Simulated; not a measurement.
Li₂ZrN₂

Input

```
crystal:
  lattice:
    - [3.2788570119, 0.0, 0.0]
    - [-1.639428506, 2.8395734677, 0.0]
    - [0.0, 0.0, 5.4279789795]
  atoms:
    - { symbol: Li, position: [0.6666666667, 0.3333333333, 0.384206731] }
    - { symbol: Li, position: [0.3333333333, 0.6666666667, 0.615793269] }
    - { symbol: Zr, position: [0.0, 0.0, 0.0] }
    - { symbol: "N", position: [0.6666666667, 0.3333333333, 0.7769767905] }
    - { symbol: "N", position: [0.3333333333, 0.6666666667, 0.2230232095] }
basis:
  ecutwfc: 500
kpoints:
  mp_grid: { grid: [9, 9, 6] }
  band_path:
    path:
      - [[0.0, 0.0, 0.0], [0.5, 0.0, 0.0], [0.33333333, 0.33333333, 0.0], [0.0, 0.0, 0.0], [0.0, 0.0, 0.5], [0.5, 0.0, 0.5], [0.33333333, 0.33333333, 0.5], [0.0, 0.0, 0.5]]
      - [[0.5, 0.0, 0.5], [0.5, 0.0, 0.0]]
      - [[0.33333333, 0.33333333, 0.5], [0.33333333, 0.33333333, 0.0]]
    npoints: 14
hamiltonian:
  xc: r2scan
scf:
  occupations: { method: gaussian, width: 0.02 }
  n_extra_bands: 12
output:
  forces: true
  stress: true
  eigenvalues: true
  populations: true
  dos: { projected: true, de: 0.02, nscf_kmesh: { grid: [14, 14, 9] } }
  bader: true
  write_density: true
  write_potential: true
  elf: true
  volumetric_format: npy
```

Run with:

```sh
dft run input.yaml --threads 1 --pin off --max-ram 2560MiB --backend cpu --events-out ev --progress --plain --runs-dir out
```

Below, planes, directions and counts refer to the conventional cell (a = 3.28 Å, b = 3.28 Å, c = 5.43 Å, α = 90.00°, β = 90.00°, γ = 120.00°).

Space group P-3m1; a cell that goes back to a database of computed crystals (as listed there, or changed since), not necessarily the ambient phase.

Theory: DFT r2SCAN, scalar-relativistic, plane waves, PAW.

Core electrons are frozen (PAW), and the valence fields are smoothed inside the atomic spheres.

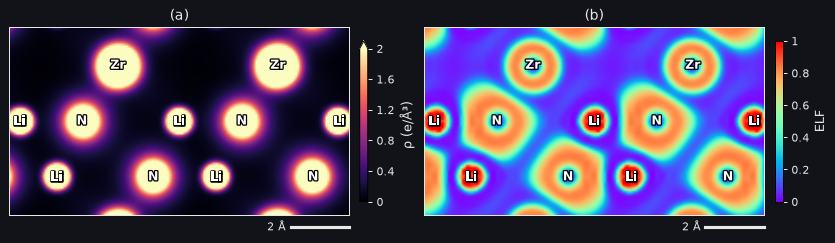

Figure 1. (a) valence electron density; (b) electron localisation function on the (110) plane of the conventional cell.

Question: Interpret the plot.

Answer:
- The plane passes through Li, Zr and N nuclei.
- Li–N (2.09 Å): the density is about 0.35 e/Å³ at the midpoint; the ELF peaks at about 0.85 in the valence shell of N, 0.7 Å from its nucleus, and falls to about 0 next to Li: an ionic contact with no shared pair.
- Zr–N (2.25 Å): ρ is about 0.53 e/Å³ halfway; the ELF peaks at about 0.80 in the valence shell of N, 0.6 Å from its nucleus, and drops to about 0.20 between the two atoms (no localised pair shows between them).
- Li–N (2.13 Å): ρ at the midpoint is about 0.31 e/Å³; the ELF peaks at about 0.85 in the valence shell of N, 0.9 Å from its nucleus, and falls to about 0 next to Li (a closed-shell, largely ionic contact).
- Between the atoms the lowest density in this plane is 0.03 e/Å³.
- The features right at Li and Zr lie inside the PAW spheres, where the map follows smoothed inner orbitals and isn't to be read closely.

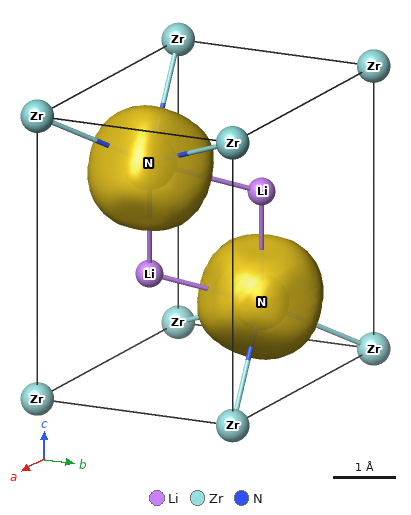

Figure 2. Isosurface of the electron localisation function at 0.7 (yellow), seen at an oblique angle. Only the valence region is drawn (cores and ρ < 0.01 e/Å³ removed). Sticks mark near contacts.

Question: Where are the electrons localised?

Answer: The surface consists of two regions wrapped around N (the valence shell of each), counted in one cell of 5 atoms. Any copies at cell faces, edges or corners count once.

Question: Metal or insulator at this level of theory?

Answer: It is gapped, with a Kohn–Sham gap of 2.2 eV at the computed k-points (the band edges may lie off the mesh, which would make the gap smaller).

Question: How much charge does the calculation move between the atoms?

Answer: Electrons move from Li and Zr towards N. Bader charges: Li +0.85, Zr +2.30 and N −2.00 e.

Cost: the r2SCAN single point behind this (5 atoms in its input) took 39 s (wall time) on one thread of AMD EPYC 9R14 (Zen 4). The host was shared, so the time is rough. The program was a development build.
